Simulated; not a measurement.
# Run report: Mg₇O₈ (charge −2), molecular dynamics (part 2 of 2)

Continued. System: Mg₇O₈ (defect cell, 15 atoms in the cell, total charge −2). Method: DFT PBE, scalar-relativistic, plane waves, PAW, no spin polarisation; cutoff 420 eV, 2×2×2 k-mesh, Fermi–Dirac smearing of 0.05 eV. The structure derives from an entry of the Crystallography Open Database. It belongs to a series of runs on one base structure; here: dynamics from the last frame of the run before.

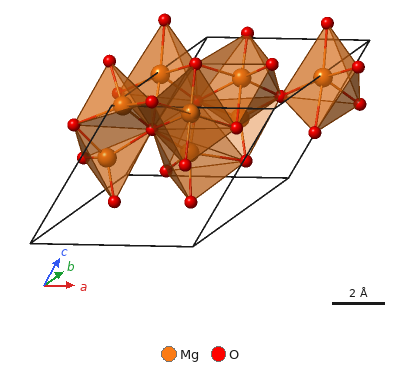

Figure 1. The geometry at step 84 of the log (polyhedral view of the cell of the calculation, seen at an oblique angle; polyhedra are completed across the faces of the cell).

**Log, continued**
```
SCF iter   1: F=—  HF=-18006.296952 eV  |F-HF|=—  |Δ(HF+E_count)|=         —  Δρ=2.66e-3  dr2=5.72e-3  ethr=4.45e-6  ⟨swp⟩=2.5  Hψ=2913  notcnv=0
preconditioner: auto → Resta (q_TF=auto, 2.549 Å⁻¹)  ε∞=3.6  [insulator: Δε(μ)=2.318 eV  Ē_g=13.688 eV  σ=0.050 eV  W_gap=1.00  n_scr=58 (ndim 8)  ℏωp=22.1 eV  f_vac=0.034  D(μ)=0.00/eV (n_scr^D=0)  ε∞_Penn≈3.6]
SCF iter   2: F=—  HF=-18006.296735 eV  |F-HF|=—  |Δ(HF+E_count)|=   2.16e-4  Δρ=1.37e-3  dr2=1.71e-3  ethr=4.45e-6  ⟨swp⟩=1.1  Hψ=601  notcnv=0
SCF iter   3: F=—  HF=-18006.296903 eV  |F-HF|=—  |Δ(HF+E_count)|=   1.68e-4  Δρ=6.39e-4  dr2=6.24e-4  ethr=1.43e-6  ⟨swp⟩=2.0  Hψ=828  notcnv=0
SCF iter   4: F=—  HF=-18006.296786 eV  |F-HF|=—  |Δ(HF+E_count)|=   1.17e-4  Δρ=1.13e-4  dr2=2.64e-5  ethr=5.20e-7  ⟨swp⟩=2.0  Hψ=808  notcnv=0
SCF iter   5: F=—  HF=-18006.296779 eV  |F-HF|=—  |Δ(HF+E_count)|=   7.86e-6  Δρ=4.37e-5  dr2=3.18e-6  ethr=2.20e-8  ⟨swp⟩=2.0  Hψ=842  notcnv=0
SCF iter   6: F=—  HF=-18006.296911 eV  |F-HF|=—  |Δ(HF+E_count)|=   1.33e-4  Δρ=2.53e-5  dr2=1.02e-6  ethr=2.65e-9  ⟨swp⟩=2.0  Hψ=848  notcnv=0
SCF iter   7: F=—  HF=-18006.296911 eV  |F-HF|=—  |Δ(HF+E_count)|=   2.97e-8  Δρ=6.43e-6  dr2=8.85e-8  ethr=8.52e-10  ⟨swp⟩=2.0  Hψ=792  notcnv=0
SCF iter   8: F=—  HF=-18006.296911 eV  |F-HF|=—  |Δ(HF+E_count)|=   2.78e-8  Δρ=3.28e-6  dr2=1.80e-8  ethr=1.25e-11  ⟨swp⟩=5.0  Hψ=2041  notcnv=0
SCF iter   9: F=-18006.296911 eV  HF=-18006.296911 eV  |F-HF|=2.95e-10  |Δ(HF+E_count)|=  3.06e-10  Δρ=8.34e-7  dr2=1.15e-9  ethr=1.25e-11  ⟨swp⟩=4.0  Hψ=1758  notcnv=0
SCF 211 converged in 9 iterations: F = -18006.296911 eV  dr2 = 1.15e-9
md step   210: t =   210.00 fs  T =  2262.5 K  F+E_penalty+E_count = -18006.29691119 eV  E_kin = 4.386782 eV  (9 SCF iters)
```

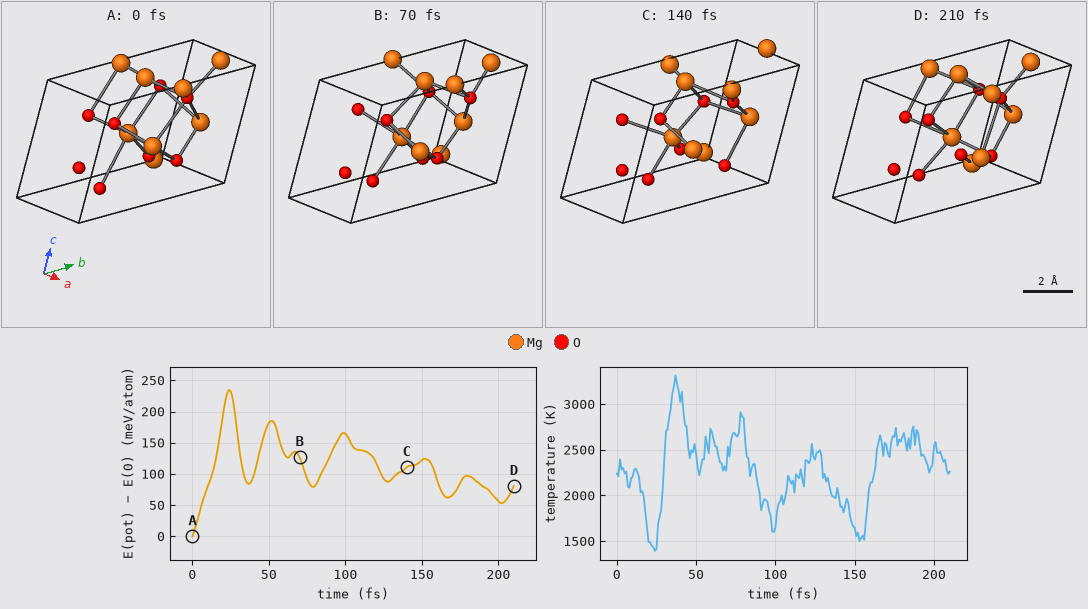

Figure 2. Frames of the molecular dynamics (ball-and-stick, reduced simulation cell, seen slightly off an axis) above the curves, on which the letters mark them. The trajectory kept here has 211 frames over 210 fs. The temperature starts at 2240 K, ranges from 1393 to 3316 K and averages 2259 K over the second half. The potential energy ends 80.5 meV/atom above its first value. With the common drift removed, the root-mean-square displacement is 0.43 Å, and Mg6 has moved furthest (0.79 Å).

```
SCF converged after 9 iterations
Free energy (F): -18006.296911 eV
Harris-Foulkes:  -18006.296911 eV  (|F-HF|=2.95e-10)
Internal energy: -18006.296911 eV  (E = F + TS)
E sigma→0 (E₀):  -18006.296911 eV
Fermi energy:    6.797456 eV
--- Per-component energies (eV) ---
  E_band       = -2428.022596
  E_kinetic    = 1964.412513
  E_local      = -13738.521438  (includes V_loc(G=0)·N_el)
  E_nonlocal   = 1051.612413
  E_hartree    = 4908.369548
  E_xc         = -818.579368
  E_vxc        = -1048.180077  (∫ρ·V_xc dr)
  E_paw        = -3308.631019  (= ΣΔE_a)
  E_vpaw       = -474.105574  (= ΣTr[D̂ρ^β])
  E_aug_tail   = 0.019743  (compensation charges beyond the density's cutoff)
  E_ewald      = -8064.979303
  E_smearing   = -0.000000  (= −TS)
  E_closure    = -0.000000  (closes the sum)
  E_deformation_potential = -27.705968  (in the stress; not in F)
  Σ components = -18006.296911   (vs F -18006.296911, Δ=0.00e0)
--- Forces (eV/Å), atoms counted from 1 ---
  atom   1  Mg    -0.05618270    -0.95498199     0.63337654
  atom   2  O     -2.18949066    -0.55137465    -0.78205880
  atom   3  O      1.82656391     0.94569737    -1.31539514
  atom   4  Mg    -0.87898337     0.08041181     0.21440616
  atom   5  O      0.39979014     1.27279244     0.50039100
  atom   6  Mg     2.37597184     0.27090704    -0.10041281
  atom   7  O     -1.08127615     0.01382455    -2.58561411
  atom   8  Mg     0.42076774    -1.57551720    -0.64197544
  atom   9  O     -1.18526489     0.23100422     1.44704279
  atom  10  Mg     2.01119006     0.32500038     2.65903794
  atom  11  O      1.32297483     1.11692073     0.39132857
  atom  12  Mg    -0.16412863    -1.24427142     1.08154802
  atom  13  O     -1.12164358    -1.33941247     1.49248478
  atom  14  Mg    -1.04788490    -0.01691015    -3.77909005
  atom  15  O     -0.63238153     1.42592198     0.78494047
  max |Σ_I F_I| component: 2.21e-5 eV/Å
--- MD trajectory: 210 steps, t = 0.0 → 210.0 fs ---
  final state: T = 2262.5 K   F+E_penalty+E_count = -18006.29691119 eV   E_kin = 4.386782 eV
```

**Trajectory as extended XYZ (Å, eV, eV/Å), 6 of the 211 frames kept, from step=0 to step=210**
```
15
Lattice="0.0000 4.4847 4.4847 4.4847 0.0000 4.4847 4.4847 4.4847 0.0000" Properties=species:S:1:pos:R:3:forces:R:3 step=0 time_fs=0.0 energy=-18007.50442 temperature=2240.0
Mg   -0.2805    0.5383   -0.0876    0.8832  -2.7832  -0.2106
O     2.2087    2.0004    2.3313   -0.8946   0.1096  -0.4644
O     4.0780    4.3110    2.2845    0.3892  -0.0094  -1.7034
Mg    2.1517   -0.1733    2.2803   -0.5406   0.2738  -0.4128
O     4.0689    2.3250    4.7759    0.6907   1.3476  -0.8147
Mg    4.1244    2.0825    1.6927   -0.4541   1.3525   0.0124
O     6.6263    4.5414    4.3493   -0.5518   0.2311   0.6522
Mg   -0.3482    2.0818    2.2358   -0.5059  -0.1538   0.1567
O     1.7198    4.0890    4.3209   -0.4603   1.7553  -0.2694
Mg    1.6951    4.3883    2.1475    2.6994  -0.2763   0.4450
O     4.1570    6.3242    4.1517    1.2302   0.4994   1.6582
Mg    1.9381    2.1661    4.3402    0.2106   0.0351   0.2131
O     4.2903    4.5785    6.7021   -0.8099  -0.0266  -0.2966
Mg    4.2709    4.3852    4.2022   -0.4051  -1.3157   0.5562
O     6.5622    6.8140    6.4324   -1.4810  -1.0394   0.4784
15
Lattice="0.0000 4.4847 4.4847 4.4847 0.0000 4.4847 4.4847 4.4847 0.0000" Properties=species:S:1:pos:R:3:forces:R:3 step=42 time_fs=42.0 energy=-18005.77463 temperature=2917.0
Mg    0.0395    0.3135   -0.1237   -0.8765   1.0721  -0.2918
O     1.6436    2.2782    2.2752    1.4409  -1.0225   0.5046
O     4.0792    4.2511    2.0129   -1.0476   2.2520   0.4469
Mg    2.2489   -0.0865    2.0999   -0.8941   0.3172   1.0958
O     4.2268    2.1828    4.7293   -1.1235   1.0769   0.3849
Mg    3.9618    2.4654    1.4967    0.0219  -1.7929   2.2404
O     6.6760    4.7045    4.4269    0.1393  -1.2476  -0.3496
Mg   -0.5164    1.8019    2.2760    0.9379   0.5886  -0.5664
O     2.2167    4.3966    4.4343   -2.5981  -0.4787  -0.5428
Mg    1.8339    4.1796    2.1869    0.1797   0.9685  -1.0773
O     4.3549    6.2358    4.3216   -1.5794   1.0119  -2.1135
Mg    1.7235    2.1276    4.4368    2.3158  -0.0433  -0.0753
O     4.3619    4.7127    6.6029   -1.2114  -0.7776   0.8594
Mg    4.1089    4.2871    4.4858    1.9311  -1.3222  -0.1872
O     5.9537    7.0237    6.4707    2.3642  -0.6025  -0.3281
15
Lattice="0.0000 4.4847 4.4847 4.4847 0.0000 4.4847 4.4847 4.4847 0.0000" Properties=species:S:1:pos:R:3:forces:R:3 step=84 time_fs=84.0 energy=-18006.00469 temperature=2211.1
Mg    0.1100    0.1416    0.4380    0.4329  -0.9323  -2.2686
O     1.9763    2.0375    2.3978   -2.9530  -0.1942   0.6785
O     4.3500    4.2133    2.3013   -0.4377   0.3914  -0.5666
Mg    2.2460   -0.1863    2.4500   -0.7818  -0.6715  -0.2478
O     4.0452    2.1943    4.7267    1.0747  -1.0559   0.5094
Mg    3.6475    2.0967    1.8429    2.9555   2.1035  -1.8990
O     6.2218    4.3378    4.3253    0.4183   1.4363   1.4718
Mg   -0.1697    2.0401    2.3084   -0.2356   0.1586   1.3697
O     1.9687    4.2360    4.4346    0.9768  -0.3844   1.1016
Mg    1.5842    4.6319    1.7721    1.4444  -1.1597   1.8956
O     4.2711    6.8871    4.3369    0.4082  -0.0951   0.6813
Mg    2.1580    2.0605    4.6912   -2.3204   1.3743  -1.4676
O     4.2617    4.8387    6.5390   -1.8791  -2.4310   0.1877
Mg    4.0497    4.1733    4.2512    0.0578   0.4149   0.3506
O     6.6184    6.4158    6.7934    0.8391   1.0451  -1.7964
15
Lattice="0.0000 4.4847 4.4847 4.4847 0.0000 4.4847 4.4847 4.4847 0.0000" Properties=species:S:1:pos:R:3:forces:R:3 step=126 time_fs=126.0 energy=-18006.16280 temperature=2472.4
Mg    0.0714    0.2472    0.1635    0.1012  -1.8766  -0.0168
O     2.0125    1.8179    2.5126   -0.2029   0.3846  -0.4630
O     3.9032    4.4450    2.1462    0.8442  -0.3576   1.0239
Mg    2.1536   -0.3636    2.5036    0.5495   3.4581   0.7984
O     4.1166    1.9810    4.2546   -0.7315   2.4972   0.5149
Mg    3.9170    2.1337    1.6563   -1.1149   0.1223   1.7813
O     6.2188    4.3935    4.8247   -1.1850   0.5205  -2.0553
Mg    0.1099    2.4226    2.4576   -0.4646  -2.5940  -0.9030
O     2.1417    4.5162    4.8042    0.3374  -0.9735  -1.5346
Mg    1.9041    4.8402    2.1857    0.2620   0.3339   0.4400
O     4.3477    6.9889    4.3529    0.7861  -0.6400   0.9419
Mg    1.9349    2.2438    4.4551    0.5194  -0.7238   0.7163
O     4.2791    4.2068    6.9960    0.3513   3.2307  -1.0168
Mg    4.0983    3.9685    4.2446    0.7860   0.6090   0.1790
O     6.4838    6.9176    6.5013   -0.8382  -3.9906  -0.4059
15
Lattice="0.0000 4.4847 4.4847 4.4847 0.0000 4.4847 4.4847 4.4847 0.0000" Properties=species:S:1:pos:R:3:forces:R:3 step=168 time_fs=168.0 energy=-18006.56103 temperature=2433.0
Mg    0.1626    0.1179    0.0524   -1.1841   0.0653  -0.2805
O     1.9372    2.0852    2.1624    1.7060  -0.3820   1.7388
O     4.4804    4.5132    2.0749   -2.0614   0.0895   0.8883
Mg    2.1970   -0.0418    2.6388   -0.2177   0.0671  -0.9623
O     4.0621    2.4367    4.4423   -0.1710  -2.1925  -0.0579
Mg    4.1305    2.3091    2.1821   -0.6942  -0.2655  -0.0480
O     6.2334    4.5109    4.5988    0.6299   0.9819   0.1532
Mg    0.0359    2.2361    2.1349   -0.3699   1.1652  -0.1241
O     2.0425    4.3612    4.5339    1.1269   0.1020  -1.5029
Mg    2.2292    5.0642    2.6284   -1.0816  -0.7145  -0.7120
O     4.3034    6.6072    4.3627   -0.3478   0.0598   0.4306
Mg    1.7050    1.9865    4.5293    2.2338   1.6119  -0.1276
O     4.2860    4.4869    6.9500    0.1865   0.7818   0.2352
Mg    4.1793    4.3394    4.3647    0.5755   0.8549   1.2571
O     6.5186    7.0065    6.7364   -0.3309  -2.2247  -0.8879
15
Lattice="0.0000 4.4847 4.4847 4.4847 0.0000 4.4847 4.4847 4.4847 0.0000" Properties=species:S:1:pos:R:3:forces:R:3 step=210 time_fs=210.0 energy=-18006.29691 temperature=2262.5
Mg   -0.1114    0.0815    0.2035   -0.0562  -0.9550   0.6334
O     2.3458    2.1041    2.6370   -2.1895  -0.5514  -0.7821
O     4.2715    4.2389    2.6011    1.8266   0.9457  -1.3154
Mg    2.0102    0.0420    2.4821   -0.8790   0.0804   0.2144
O     4.2855    1.9861    4.7431    0.3998   1.2728   0.5004
Mg    4.1709    2.2960    2.7656    2.3760   0.2709  -0.1004
O     6.7884    4.5221    4.8104   -1.0813   0.0138  -2.5856
Mg   -0.3443    2.5435    2.4854    0.4208  -1.5755  -0.6420
O     2.4572    4.4147    4.5130   -1.1853   0.2310   1.4470
Mg    2.1133    4.5300    2.1594    2.0112   0.3250   2.6590
O     4.4286    6.7633    4.4112    1.3230   1.1169   0.3913
Mg    2.1974    2.4995    4.5512   -0.1641  -1.2443   1.0815
O     4.6321    4.7069    6.8578   -1.1216  -1.3394   1.4925
Mg    4.4723    4.8561    5.0133   -1.0479  -0.0169  -3.7791
O     6.7273    6.6921    6.5704   -0.6324   1.4259   0.7849
```

The run was set up as follows.

**Input**
```yaml
accuracy: low
crystal:
  lattice:
    - [0.0, 4.484703, 4.484703]
    - [4.484703, 0.0, 4.484703]
    - [4.484703, 4.484703, 0.0]
  atoms:
    - { symbol: Mg, position: [0.08151647, -0.1010499, 0.03851389] }
    - { symbol: O, position: [0.23670041, 0.28314118, 0.20935896] }
    - { symbol: O, position: [0.28067611, 0.22871504, 0.68059374] }
    - { symbol: Mg, position: [-0.00498827, 0.51344227, -0.03364768] }
    - { symbol: O, position: [0.33805113, 0.72688774, 0.18038571] }
    - { symbol: Mg, position: [-0.03892611, 0.41636684, 0.50329339] }
    - { symbol: O, position: [0.25246179, 0.71733515, 0.76018973] }
    - { symbol: Mg, position: [0.52018265, -0.0216524, -0.05598256] }
    - { symbol: O, position: [0.74587152, 0.21759331, 0.16589112] }
    - { symbol: Mg, position: [0.53969022, -0.06083417, 0.43881025] }
    - { symbol: O, position: [0.70448645, 0.22125028, 0.70567725] }
    - { symbol: Mg, position: [0.50931302, 0.45846347, -0.02630466] }
    - { symbol: O, position: [0.77935804, 0.71508651, 0.24156287] }
    - { symbol: Mg, position: [0.48124312, 0.45575924, 0.49657358] }
    - { symbol: O, position: [0.74522407, 0.68908251, 0.77415906] }
total_charge: -2
basis:
  ecutwfc: 420.0
kpoints:
  mp_grid: { grid: [2, 2, 2] }
hamiltonian:
  xc: pbe
scf:
  occupations: { method: fermi_dirac, width: 0.05 }
  lower_state_search: "off"
md:
  timestep: 1
  n_steps: 210
  ensemble: nvt_langevin
  temperature: 2400.0
  initial_velocities: maxwell_boltzmann
  seed: 64579
  friction: 0.01
```

Launch command:
```bash
dft run input.yaml --threads 1 --pin off --max-ram 3072MiB --backend cpu --events-out ev --progress --plain --runs-dir out
```

**Results in brief**

```json
{"quantity": "outcome", "value": "finished"}
{"quantity": "mean temperature over the second half", "value": "2259 K"}
{"quantity": "trajectory", "value": "210 steps, 210 fs"}
{"quantity": "ensemble", "value": "nvt_langevin"}
{"quantity": "temperature in the input", "value": "2400.0 K"}
{"quantity": "time step", "value": "1 fs"}
{"quantity": "electrons treated", "value": "120"}
{"quantity": "potential energy (free energy of the electrons) (last step)", "value": "−18006.2969 eV"}
{"quantity": "Fermi energy (last step)", "value": "6.797 eV"}
{"quantity": "largest force (length of the vector) (last step)", "value": "3.922 eV/Å"}
{"quantity": "hardware", "value": "1 thread of Arm Neoverse V1, 24 GiB of memory available, shared host"}
{"quantity": "wall time", "value": "17 min"}
{"quantity": "peak memory", "value": "0.53 GiB"}
```

The input asks for low accuracy. The k-point mesh is coarse for a cell of this size, so the results may not be converged. So short a trajectory is not equilibrated. The logged temperature at the start can lie below the typed one, since it is counted over all degrees of freedom.
